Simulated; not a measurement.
# Phonon calculation of ZrSe2 (part 1 of 2)

System: ZrSe2 (P-3m1, 6 atoms in the cell).
Method: DFT PBEsol, scalar-relativistic, plane waves, PAW.

The structure derives from an entry of the Crystallography Open Database. The run did not end well. It belongs to a series of runs on one base structure; here: zone-centre modes of this cell by finite displacements.

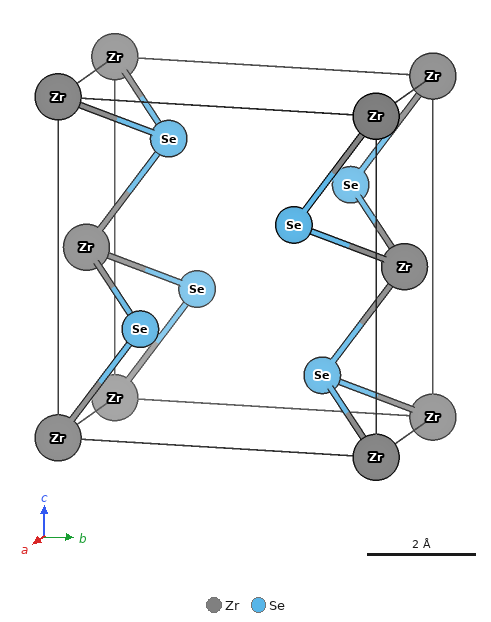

**Figure 1.** The input geometry (ball-and-stick view of the cell of the calculation, seen slightly off an axis). Near neighbours in the crystal (not all of them lie inside the picture): Zr has 6 Se at 2.68 Å; Se has 3 Zr at 2.68 Å.

Input file
```yaml
crystal:
  lattice:
    - [-3.7292650479, 0.0, 0.0]
    - [0.0, 0.0, -6.1409362904]
    - [0.0, -6.4592765378, 0.0]
  atoms:
    - { symbol: Zr, position: [0.0, 0.0, 0.0] }
    - { symbol: Zr, position: [0.5, 0.0, 0.5] }
    - { symbol: Se, position: [0.5, 0.7414777287, 0.1666666667] }
    - { symbol: Se, position: [0.0, 0.7414777287, 0.6666666667] }
    - { symbol: Se, position: [0.0, 0.2585222713, 0.3333333333] }
    - { symbol: Se, position: [0.5, 0.2585222713, 0.8333333333] }
basis:
  ecutwfc: 420
kpoints:
  mp_grid: { grid: [10, 6, 6] }
hamiltonian:
  xc: pbesol
scf:
  occupations: { method: gaussian, width: 0.03 }
output:
  eigenvalues: true
phonons:
  method: fd
  supercell: [1, 1, 1]
  amplitude: 0.02
  eigenvectors: true
  dielectric: false
```

Hardware: 2 threads of Arm Neoverse V2, 24 GiB of memory available, shared host.

Run as:
```bash
dft run input.yaml --threads 2 --pin off --max-ram 5120MiB --backend cpu --events-out ev --progress --plain --runs-dir out
```

Output
```
Engine: dft, aarch64-unknown-linux-gnu
Pseudopotentials: kind: paw
Pseudopotential: Zr, paw, valence charge 12, recommended cutoff 420 eV (normal), Zr.paw
Pseudopotential: Se, paw, valence charge 16, recommended cutoff 420 eV (normal), Se.paw
Functional definition: PBEsol
  exchange = pbesol_x
  correlation = pbesol_c
Crystal: 6 atoms, lattice volume = 147.925 Å³
Basis set: ecut = 420 eV, 2889 PW (Γ), exchange–correlation on 50×90×90 points (8 copies of the dense FFT grid, shifted against one another)
Bands: 53, of which v1, the nominal top of the filled ones, is band 44 counted from 1 (43 counted from 0)
Symmetry: 8 space group operations
k-points: 120 of 360
Non-local potential: Zr, projectors of the file, l = 0: 3, l = 1: 2, l = 2: 2, l = 3: 2
Non-local potential: Se, projectors of the file, l = 0: 2, l = 1: 2, l = 2: 3, l = 3: 1
PAW form: soft (Blöchl's): semilocal exchange-correlation on the pseudo side does not see the compensation charge
PAW frozen core: Zr, regenerated for the run's functional, and the local potential with it (the file was generated under x = pbe(κ = 0.804, μ = 0.2195149727645171), c = pbe(β = 0.06672455060314922))
PAW frozen core: Se, regenerated for the run's functional, and the local potential with it (the file was generated under x = pbe(κ = 0.804, μ = 0.2195149727645171), c = pbe(β = 0.06672455060314922))
PAW one-centre angular grid: Zr, 590 points (default); XC on 64 Gauss nodes
PAW one-centre angular grid: Se, 590 points (default); XC on 64 Gauss nodes
Initial density: superposition of atomic densities (neutral atoms: chi_scale 0, normalization atom), corrected by the library's trained network
Initial wavefunctions: pseudopotential atomic-orbital guess
Functional: x = pbesol(κ = 0.804, μ = 0.12345679012345678), c = pbesol(β = 0.046)
SCF iter   1: F=—  HF=-29962.172201 eV  |F-HF|=—  |Δ(HF+E_count)|=         —  Δρ=2.37e-3  dr2=9.78e-3  ethr=1.77e-3  ⟨swp⟩=6.2  Hψ=23153  notcnv=0  defer=49
preconditioner: auto → Resta (q_TF=auto, 2.502 Å⁻¹)  ε∞=5.9  [insulator: Δε(μ)=0.071 eV  Ē_g=7.769 eV  σ=0.030 eV  W_gap=0.91  n_scr=38 (ndim 8)  ℏωp=17.3 eV  f_vac=0.043  D(μ)=0.12/eV (n_scr^D=0)  ε∞_Penn≈5.9]
SCF iter   2: F=—  HF=-29962.169524 eV  |F-HF|=—  |Δ(HF+E_count)|=   2.68e-3  Δρ=1.27e-3  dr2=2.11e-3  ethr=1.11e-5  ⟨swp⟩=2.0  Hψ=13031  notcnv=0  defer=294
SCF iter   3: F=—  HF=-29962.169614 eV  |F-HF|=—  |Δ(HF+E_count)|=   8.97e-5  Δρ=6.22e-4  dr2=6.20e-4  ethr=2.40e-6  ⟨swp⟩=2.0  Hψ=6530  notcnv=0  defer=294
SCF iter   4: F=—  HF=-29962.169717 eV  |F-HF|=—  |Δ(HF+E_count)|=   1.04e-4  Δρ=1.12e-4  dr2=3.46e-5  ethr=7.05e-7  ⟨swp⟩=2.0  Hψ=7915  notcnv=0  defer=294
SCF iter   5: F=—  HF=-29962.169732 eV  |F-HF|=—  |Δ(HF+E_count)|=   1.49e-5  Δρ=3.89e-5  dr2=2.31e-6  ethr=3.93e-8  ⟨swp⟩=2.0  Hψ=7943  notcnv=0  defer=294
SCF iter   6: F=—  HF=-29962.169735 eV  |F-HF|=—  |Δ(HF+E_count)|=   2.28e-6  Δρ=1.43e-5  dr2=3.96e-7  ethr=2.62e-9  ⟨swp⟩=2.0  Hψ=11037  notcnv=0  defer=294
SCF iter   7: F=—  HF=-29962.169735 eV  |F-HF|=—  |Δ(HF+E_count)|=   6.11e-7  Δρ=2.69e-6  dr2=1.76e-8  ethr=4.50e-10  ⟨swp⟩=2.0  Hψ=7915  notcnv=0  defer=294
SCF iter   8: F=—  HF=-29962.169735 eV  |F-HF|=—  |Δ(HF+E_count)|=   1.76e-8  Δρ=8.57e-7  dr2=2.01e-9  ethr=2.00e-11  ⟨swp⟩=2.6  Hψ=9739  notcnv=0  defer=294
SCF iter   9: F=-29962.169735 eV  HF=-29962.169735 eV  |F-HF|=8.73e-11  |Δ(HF+E_count)|=   1.62e-9  Δρ=2.24e-7  dr2=8.97e-11  ethr=1.14e-12  ⟨swp⟩=8.5  Hψ=23666  notcnv=0
SCF 1 converged in 9 iterations: F = -29962.169735 eV  dr2 = 8.97e-11
  greatest PAW one-centre occupation: 1.000 electrons in one spin orbital (limit 2), on the Se atom at site 5 (counted from 0), in its partial waves of l = 2
WARN: the harmonic batch is taken at displacements of 0.01 Å and a dr2 threshold of 1.0e-9 eV from here on, in place of the typed 0.02 Å and 1.0e-9 eV, a step that its levels, its solves or its constants may not bear out (scf.occupations.method, Limitations)
SCF iter   1: F=—  HF=-29962.172201 eV  |F-HF|=—  |Δ(HF+E_count)|=         —  Δρ=2.37e-3  dr2=9.78e-3  ethr=1.77e-3  ⟨swp⟩=6.2  Hψ=23153  notcnv=0  defer=49
SCF iter   2: F=—  HF=-29962.169524 eV  |F-HF|=—  |Δ(HF+E_count)|=   2.68e-3  Δρ=1.27e-3  dr2=2.11e-3  ethr=1.11e-5  ⟨swp⟩=2.0  Hψ=13031  notcnv=0  defer=294
SCF iter   3: F=—  HF=-29962.169614 eV  |F-HF|=—  |Δ(HF+E_count)|=   8.97e-5  Δρ=6.22e-4  dr2=6.20e-4  ethr=2.40e-6  ⟨swp⟩=2.0  Hψ=6530  notcnv=0  defer=294
SCF iter   4: F=—  HF=-29962.169717 eV  |F-HF|=—  |Δ(HF+E_count)|=   1.04e-4  Δρ=1.12e-4  dr2=3.46e-5  ethr=7.05e-7  ⟨swp⟩=2.0  Hψ=7915  notcnv=0  defer=294
SCF iter   5: F=—  HF=-29962.169732 eV  |F-HF|=—  |Δ(HF+E_count)|=   1.49e-5  Δρ=3.89e-5  dr2=2.31e-6  ethr=3.93e-8  ⟨swp⟩=2.0  Hψ=7943  notcnv=0  defer=294
SCF iter   6: F=—  HF=-29962.169735 eV  |F-HF|=—  |Δ(HF+E_count)|=   2.28e-6  Δρ=1.43e-5  dr2=3.96e-7  ethr=2.62e-9  ⟨swp⟩=2.0  Hψ=11037  notcnv=0  defer=294
SCF iter   7: F=—  HF=-29962.169735 eV  |F-HF|=—  |Δ(HF+E_count)|=   6.11e-7  Δρ=2.69e-6  dr2=1.76e-8  ethr=4.50e-10  ⟨swp⟩=2.0  Hψ=7915  notcnv=0  defer=294
SCF iter   8: F=—  HF=-29962.169735 eV  |F-HF|=—  |Δ(HF+E_count)|=   1.76e-8  Δρ=8.57e-7  dr2=2.01e-9  ethr=2.00e-11  ⟨swp⟩=2.6  Hψ=9739  notcnv=0  defer=294
SCF iter   9: F=-29962.169735 eV  HF=-29962.169735 eV  |F-HF|=8.73e-11  |Δ(HF+E_count)|=   1.62e-9  Δρ=2.24e-7  dr2=8.97e-11  ethr=1.14e-12  ⟨swp⟩=8.5  Hψ=23666  notcnv=0
SCF 2 converged in 9 iterations: F = -29962.169735 eV  dr2 = 8.97e-11
Symmetry: 2 space group operations
k-points: 120 of 360 (time reversal used)
Initial density: handed on by an earlier stage of this run
Initial wavefunctions: pseudopotential atomic-orbital guess (no wavefunctions were taken with the density)
iter 1 solved again at ethr=7.62e-7 eV; its pass at ethr=3.10e-3 eV (dr2=6.71e-4 eV) is discarded
SCF iter   1: F=—  HF=-29962.169427 eV  |F-HF|=—  |Δ(HF+E_count)|=         —  Δρ=5.61e-4  dr2=6.15e-4  ethr=7.62e-7  ⟨swp⟩=2.8  Hψ=35674  notcnv=0
preconditioner: auto → Resta (q_TF=auto, 2.502 Å⁻¹)  ε∞=5.9  [insulator: Δε(μ)=0.090 eV  Ē_g=7.778 eV  σ=0.030 eV  W_gap=0.97  n_scr=38 (ndim 8)  ℏωp=17.3 eV  f_vac=0.038  D(μ)=0.05/eV (n_scr^D=0)  ε∞_Penn≈5.9]
SCF iter   2: F=—  HF=-29962.169283 eV  |F-HF|=—  |Δ(HF+E_count)|=   1.44e-4  Δρ=2.76e-4  dr2=1.38e-4  ethr=6.99e-7  ⟨swp⟩=2.0  Hψ=7593  notcnv=0
SCF iter   3: F=—  HF=-29962.169244 eV  |F-HF|=—  |Δ(HF+E_count)|=   3.91e-5  Δρ=3.44e-5  dr2=1.68e-6  ethr=1.57e-7  ⟨swp⟩=2.0  Hψ=8168  notcnv=0
SCF iter   4: F=—  HF=-29962.169242 eV  |F-HF|=—  |Δ(HF+E_count)|=   2.42e-6  Δρ=9.99e-6  dr2=3.39e-7  ethr=1.91e-9  ⟨swp⟩=2.0  Hψ=11403  notcnv=0
SCF iter   5: F=—  HF=-29962.169242 eV  |F-HF|=—  |Δ(HF+E_count)|=   1.14e-7  Δρ=4.65e-6  dr2=4.76e-8  ethr=3.86e-10  ⟨swp⟩=2.0  Hψ=11400  notcnv=0
SCF iter   6: F=—  HF=-29962.169242 eV  |F-HF|=—  |Δ(HF+E_count)|=   1.35e-8  Δρ=1.39e-6  dr2=5.37e-9  ethr=5.40e-11  ⟨swp⟩=2.0  Hψ=8260  notcnv=0
SCF iter   7: F=—  HF=-29962.169242 eV  |F-HF|=—  |Δ(HF+E_count)|=   1.81e-9  Δρ=7.45e-7  dr2=2.14e-9  ethr=6.11e-12  ⟨swp⟩=2.0  Hψ=11400  notcnv=0
SCF iter   8: F=-29962.169242 eV  HF=-29962.169242 eV  |F-HF|=2.91e-11  |Δ(HF+E_count)|=  5.17e-10  Δρ=1.91e-7  dr2=5.76e-11  ethr=1.00e-12  ⟨swp⟩=3.0  Hψ=28109  notcnv=0
SCF 3 converged in 8 iterations: F = -29962.169242 eV  dr2 = 5.76e-11
Symmetry: 1 space group operations
k-points: 184 of 360 (time reversal used)
iter 1 solved again at ethr=6.29e-7 eV; its pass at ethr=3.10e-3 eV (dr2=5.53e-4 eV) is discarded
SCF iter   1: F=—  HF=-29962.169599 eV  |F-HF|=—  |Δ(HF+E_count)|=         —  Δρ=5.75e-4  dr2=4.97e-4  ethr=6.29e-7  ⟨swp⟩=2.8  Hψ=54993  notcnv=0
SCF iter   2: F=—  HF=-29962.169478 eV  |F-HF|=—  |Δ(HF+E_count)|=   1.21e-4  Δρ=2.87e-4  dr2=1.14e-4  ethr=5.65e-7  ⟨swp⟩=2.1  Hψ=11461  notcnv=0
SCF iter   3: F=—  HF=-29962.169446 eV  |F-HF|=—  |Δ(HF+E_count)|=   3.27e-5  Δρ=3.18e-5  dr2=1.17e-6  ethr=1.30e-7  ⟨swp⟩=2.0  Hψ=12823  notcnv=0
SCF iter   4: F=—  HF=-29962.169443 eV  |F-HF|=—  |Δ(HF+E_count)|=   2.40e-6  Δρ=1.12e-5  dr2=2.11e-7  ethr=1.33e-9  ⟨swp⟩=2.0  Hψ=17488  notcnv=0
SCF iter   5: F=—  HF=-29962.169443 eV  |F-HF|=—  |Δ(HF+E_count)|=   3.87e-8  Δρ=3.59e-6  dr2=1.96e-8  ethr=2.40e-10  ⟨swp⟩=2.0  Hψ=17480  notcnv=0
SCF iter   6: F=—  HF=-29962.169443 eV  |F-HF|=—  |Δ(HF+E_count)|=   6.37e-9  Δρ=9.53e-7  dr2=2.38e-9  ethr=2.23e-11  ⟨swp⟩=2.0  Hψ=11971  notcnv=0
SCF iter   7: F=—  HF=-29962.169443 eV  |F-HF|=—  |Δ(HF+E_count)|=  4.98e-10  Δρ=5.03e-7  dr2=9.26e-10  ethr=2.70e-12  ⟨swp⟩=2.0  Hψ=17480  notcnv=0
SCF iter   8: F=-29962.169443 eV  HF=-29962.169443 eV  |F-HF|=1.46e-11  |Δ(HF+E_count)|=  1.53e-10  Δρ=1.26e-7  dr2=2.99e-11  ethr=1.00e-12  ⟨swp⟩=2.7  Hψ=36674  notcnv=0
SCF 4 converged in 8 iterations: F = -29962.169443 eV  dr2 = 2.99e-11
  greatest PAW one-centre occupation: 1.000 electrons in one spin orbital (limit 2), on the Se atom at site 2 (counted from 0), in its partial waves of l = 2
iter 1 solved again at ethr=2.77e-7 eV; its pass at ethr=3.10e-3 eV (dr2=2.44e-4 eV) is discarded
SCF iter   1: F=—  HF=-29962.169503 eV  |F-HF|=—  |Δ(HF+E_count)|=         —  Δρ=3.80e-4  dr2=1.81e-4  ethr=2.77e-7  ⟨swp⟩=3.0  Hψ=36230  notcnv=0
preconditioner: auto → Resta (q_TF=auto, 2.502 Å⁻¹)  ε∞=5.9  [insulator: Δε(μ)=0.086 eV  Ē_g=7.778 eV  σ=0.030 eV  W_gap=0.96  n_scr=38 (ndim 8)  ℏωp=17.3 eV  f_vac=0.038  D(μ)=0.05/eV (n_scr^D=0)  ε∞_Penn≈5.9]
SCF iter   2: F=—  HF=-29962.169457 eV  |F-HF|=—  |Δ(HF+E_count)|=   4.65e-5  Δρ=1.93e-4  dr2=4.32e-5  ethr=2.06e-7  ⟨swp⟩=1.8  Hψ=6497  notcnv=0
SCF iter   3: F=—  HF=-29962.169444 eV  |F-HF|=—  |Δ(HF+E_count)|=   1.23e-5  Δρ=3.98e-5  dr2=4.08e-6  ethr=4.91e-8  ⟨swp⟩=2.0  Hψ=11146  notcnv=0
SCF iter   4: F=—  HF=-29962.169443 eV  |F-HF|=—  |Δ(HF+E_count)|=   1.08e-6  Δρ=1.47e-5  dr2=3.54e-7  ethr=4.63e-9  ⟨swp⟩=2.0  Hψ=7766  notcnv=0
SCF iter   5: F=—  HF=-29962.169443 eV  |F-HF|=—  |Δ(HF+E_count)|=   8.64e-9  Δρ=3.11e-6  dr2=3.42e-8  ethr=4.02e-10  ⟨swp⟩=2.5  Hψ=9912  notcnv=0
SCF iter   6: F=—  HF=-29962.169443 eV  |F-HF|=—  |Δ(HF+E_count)|=   3.93e-9  Δρ=1.69e-6  dr2=8.74e-9  ethr=3.89e-11  ⟨swp⟩=2.0  Hψ=11400  notcnv=0
SCF iter   7: F=—  HF=-29962.169443 eV  |F-HF|=—  |Δ(HF+E_count)|=  1.02e-10  Δρ=5.35e-7  dr2=9.95e-10  ethr=9.94e-12  ⟨swp⟩=2.0  Hψ=11400  notcnv=0
SCF iter   8: F=-29962.169443 eV  HF=-29962.169443 eV  |F-HF|=7.28e-12  |Δ(HF+E_count)|=  6.33e-10  Δρ=1.86e-7  dr2=9.21e-11  ethr=1.00e-12  ⟨swp⟩=3.0  Hψ=24605  notcnv=0
SCF 5 converged in 8 iterations: F = -29962.169443 eV  dr2 = 9.21e-11
  greatest PAW one-centre occupation: 1.000 electrons in one spin orbital (limit 2), on the Se atom at site 4 (counted from 0), in its partial waves of l = 2
iter 1 solved again at ethr=2.78e-7 eV; its pass at ethr=3.10e-3 eV (dr2=2.45e-4 eV) is discarded
```

Time and hardware: the PBEsol phonon run behind this was stopped at its time limit after 8.2 min of wall time on 2 threads of Arm Neoverse V2. The machine was shared with other jobs. The program was a development build.
